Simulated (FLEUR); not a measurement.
## A series of single points on Ta

System: Ta (Im-3m, 1 atom in the cell).
Method: Kohn-Sham DFT of a periodic cell, LDA, all-electron, no spin polarisation (FLEUR MaX-R8.1 (later development tree)).

The 5 runs differ only in the geometry, by an even scaling of the cell at fixed fractional positions. The structure derives from an entry of the Crystallography Open Database.

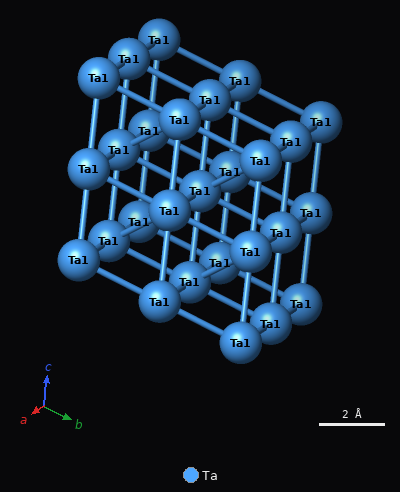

Figure 1. The structure of run 3 (ball-and-stick view of the cell of the calculation, repeated 2 × 2 × 2, seen slightly off an axis; atoms are numbered from 1 in the order of the input).

## Input of run 3
```
<?xml version="1.0" encoding="UTF-8" standalone="no"?>
<fleurInput fleurInputVersion="0.39">
   <comment>
      Ta                                                                                                  
   </comment>
   <calculationSetup>
      <cutoffs Kmax="4.1" Gmax="12.7" GmaxXC="12.7" numbands="0"/>
      <scfLoop itmax="60" minDistance="0.00001" maxIterBroyd="15" imix="Anderson" alpha="0.05" precondParam="0.0" spinf="2.0" sdNocoIR="T"/>
      <coreElectrons ctail="T" frcor="F" kcrel="0" coretail_lmax="0"/>
      <xcFunctional name="vwn" relativisticCorrections="F"/>
      <magnetism jspins="1"/>
      <soc l_soc="F" theta="0.0" phi="0.0" spav="F"/>
      <expertModes spex="0" secvar="F"/>
      <geometryOptimization l_f="F" forcealpha="1.0" forcemix="BFGS" epsdisp="0.00001" epsforce="0.00001"/>
      <ldaU l_linMix="F" mixParam="0.05" spinf="1.0"/>
   </calculationSetup>
   <cell>
      <bzIntegration valenceElectrons="27.0" mode="hist" fermiSmearingEnergy="0.00183747">
         <kPointListSelection listName="default-1"/>
         <!-- k-points included here -->
         <xi:include xmlns:xi="http://www.w3.org/2001/XInclude" href="kpts.xml"> </xi:include>
      </bzIntegration>
      <!-- symmetry operations included here -->
      <xi:include xmlns:xi="http://www.w3.org/2001/XInclude" href="sym.xml"> </xi:include>
      <bulkLattice scale="1.0000000000">
         <bravaisMatrix>
            <row-1>   -3.1204669550294879     3.1204669550294879     3.1204669550294879</row-1>
            <row-2>    3.1204669550294879    -3.1204669550294879     3.1204669550294879</row-2>
            <row-3>    3.1204669550294879     3.1204669550294879    -3.1204669550294879</row-3>
         </bravaisMatrix>
      </bulkLattice>
   </cell>
   <atomSpecies>
      <species name="Tantalum (Ta)" element="Ta" atomicNumber="73">
         <mtSphere radius="2.45" gridPoints="827" logIncrement="0.016"/>
         <atomicCutoffs lmax="10" lnonsphr="8"/>
         <electronConfig flipSpins="F">
            <coreConfig>(1s1/2) (2s1/2) (2p1/2) (2p3/2) (3s1/2) (3p1/2) (3p3/2) (4s1/2) (3d3/2) (3d5/2) (4p1/2) (4p3/2) (4d3/2) (4d5/2)</coreConfig>
            <valenceConfig>(5s1/2) (5p1/2) (5p3/2) (6s1/2) (4f5/2) (4f7/2) (5d3/2) (5d5/2)</valenceConfig>
            <stateOccupation state="(5d3/2)" spinUp="0.600000" spinDown="0.600000"/>
            <stateOccupation state="(5d5/2)" spinUp="0.900000" spinDown="0.900000"/>
         </electronConfig>
         <energyParameters s="6" p="6" d="5" f="4"/>
         <lo type="SCLO" l="0" n="5" eDeriv="0"/>
         <lo type="SCLO" l="1" n="5" eDeriv="0"/>
         <lo type="SCLO" l="2" n="5" eDeriv="2"/>
         <lo type="SCLO" l="3" n="4" eDeriv="2"/>
      </species>
   </atomSpecies>
   <atomGroups>
      <atomGroup species="Tantalum (Ta)">
         <relPos label="                   1">.0000000000 .0000000000 .0000000000</relPos>
         <force calculate="T" relaxXYZ="TTT"/>
      </atomGroup>
   </atomGroups>
   <output dos="F" band="F" slice="F">
      <checks vchk="F" cdinf="F"/>
      <bandDOS minEnergy="-.5*Htr" maxEnergy="0.5*Htr" sigma="0.015" storeEVData="T"/>
      <vacuumDOS vacdos="F" integ="F" star="F" nstars="0" locx1="0.0" locy1="0.0" locx2="0.0" locy2="0.0" nstm="0" tworkf="0.0"/>
      <unfoldingBand unfoldBand="F" supercellX="1" supercellY="1" supercellZ="1"/>
      <plotting iplot="0" polar="F">
         <plot TwoD="T" vec1="  1.0  0.0  0.0" vec2="  0.0  1.0  0.0" vec3="  0.0  0.0  1.0" zero="  0.0  0.0  0.0" file="plot"/>
      </plotting>
      <chargeDensitySlicing numkpt="0" minEigenval="0.0" maxEigenval="0.0" nnne="0" pallst="F"/>
      <specialOutput eonly="F"/>
      <moessbauerParams electricFieldGradient="T" isomerShift="T" coreHyperfine="T" valenceHyperfine="T"/>
      <magneticCircularDichroism mcd="F" energyLo="-10.0" energyUp="0.0"/>
   </output>
  <!-- We include the file relax.xml here to enable relaxations (see documentation) -->
  <xi:include xmlns:xi="http://www.w3.org/2001/XInclude" href="relax.xml"> <xi:fallback/> </xi:include>
</fleurInput>
```

Command:
```bash
inpgen -f crystal.txt -profile fastHighL; fleur_MPI
```

Run 4 has the same physical settings and fractional positions; its lattice vectors (Å) are:
```
  -1.673010    1.673010    1.673010
   1.673010   -1.673010    1.673010
   1.673010    1.673010   -1.673010
```

## Results, with one run withheld

```csv
run,volume per atom (Å³),"free energy per atom, from the lowest run given (meV)"
1,16.930,2.42
2,17.290,0.00
3,18.010,25.29
4,18.731,?
5,19.091,123.66
```

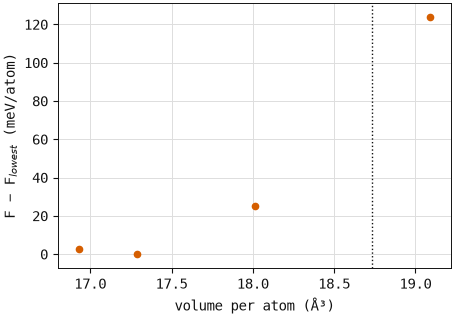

Figure 2. Free energy per atom of the runs given; the dotted line marks run 4.

Fit the runs given and predict run 4.

A quadratic polynomial in V^(−2/3) (the Birch–Murnaghan form), fitted to the 4 runs given, misses them by at most 0.08 meV per atom. With x = V^(−2/3) − 0.14669 Å⁻², it reads F = 14.103 − 8331.5 x + 1.2003e+06 x² (meV per atom). At run 4 it gives 83.88 meV per atom, and the run itself gives 84.01. The fit has its minimum at 17.186 Å³ per atom, where V d²F/dV² gives 224 GPa: the bulk modulus at this level, since symmetry fixes the shape and the positions.

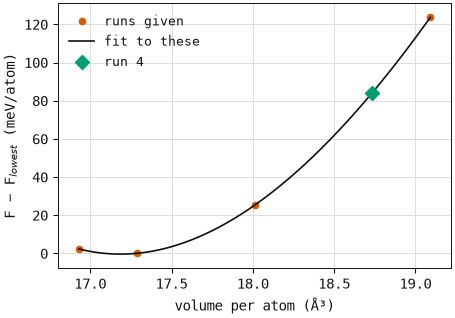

Figure 3. The fit and the withheld run.

## Output (run 4)
```
Welcome to FLEUR        (www.flapw.de)
      MaX-Release 8.1          (www.max-centre.eu)

 ========== k-point set info ==========
 Selected k-point list: default-1
 k-point list type: mesh
 11 x 11 x 11
 Number of k points: 56

 ------------Calculation Setup---------------------------
 Number of MPI-tasks      :            1
 Number of PE/node        :            1
 Number of OMP-threads    :            1
 Most efficient MPI parallelization for:
           1           2           4           7           8          14          28          56
 Additional eigenvalue parallelization possible
 Number of basis functions:          182
 Approximate size of matrices (H+S) per k-point:         0.000 GB
 --------------------------------------------------------

 Iteration:     1   Distance:      10.86118748 me/bohr^3

 Iteration:     2   Distance:       9.82391176 me/bohr^3

 Iteration:     3   Distance:       5.16268112 me/bohr^3

 Iteration:     4   Distance:       1.24512595 me/bohr^3

 Iteration:     5   Distance:       1.19738325 me/bohr^3

 Iteration:     6   Distance:       0.21950652 me/bohr^3

 Iteration:     7   Distance:       0.16380621 me/bohr^3

 Iteration:     8   Distance:       0.02180543 me/bohr^3

 Iteration:     9   Distance:       0.00177577 me/bohr^3

 Iteration:    10   Distance:       0.00176588 me/bohr^3

 Iteration:    11   Distance:       0.00003567 me/bohr^3

 Iteration:    12   Distance:       0.00004394 me/bohr^3

 Iteration:    13   Distance:       0.00000235 me/bohr^3

 ********************************************************************
 Run finished successfully
 Stop message:
   all done
 ********************************************************************
```

Notes: Spin–orbit coupling is left out, which matters for Ta.

Cost: 5 timed runs behind this (LDA equation of state) needed 9.2 to 10 s of wall time each (median 9.6 s), on one thread of Arm Neoverse V1. The hosts were shared with other jobs, which can slow a run.
